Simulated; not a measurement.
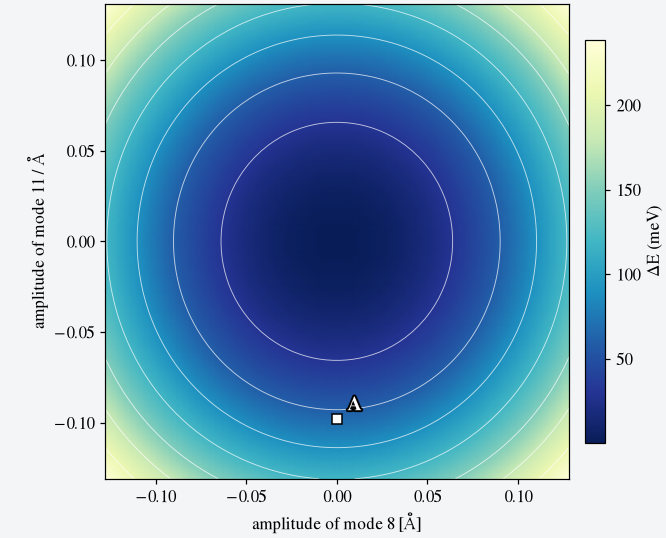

ZnSe (P4/nmm, No. 129; 8 atoms in the cell). The energy is mapped over two normal modes frozen in (zone-centre modes of the 8-atom cell of this scan, which folds in the wave vector (1/2, 1/2, 0) of the primitive cell). Coordinates scanned: (1) amplitude of mode 8 (123 cm⁻¹), largest displacement; (2) amplitude of mode 11 (125 cm⁻¹), largest displacement. Nothing is relaxed (the cell and all other modes fixed). Grid: 9 × 9 points; 25 points were computed and 56 follow by symmetry. Points are written as (first, second). All energies are given in meV per cell relative to the lowest grid point. Theory: DFT LDA+D3(BJ), scalar-relativistic, plane waves, PAW. Settings: cutoff 520 eV, k-mesh 6×6×6, gaussian smearing 0.05 eV, no spin polarisation.

Drawn: a smooth colour map with a few white contour lines, the point A. Between grid points the surface is interpolated.

**Which way does the force act at A, and how strong is it?**

A, at (0.000 Å, −0.098 Å), is not a stationary point. The computed force is nearly zero along the first coordinate and 1400 meV for each Å towards larger values of the second coordinate.

PAW datasets: the set soft_1.

Cost: a run of the calculation behind this (8 atoms in its input) took 10 min (wall time) on 4 threads of Intel Xeon 6975P-C (Granite Rapids). The command was `dft run input.yaml --threads 4 --pin off --max-ram 8192MiB --backend cpu --events-out ev --progress --plain --runs-dir out`. The host was shared, and the program was a development build.
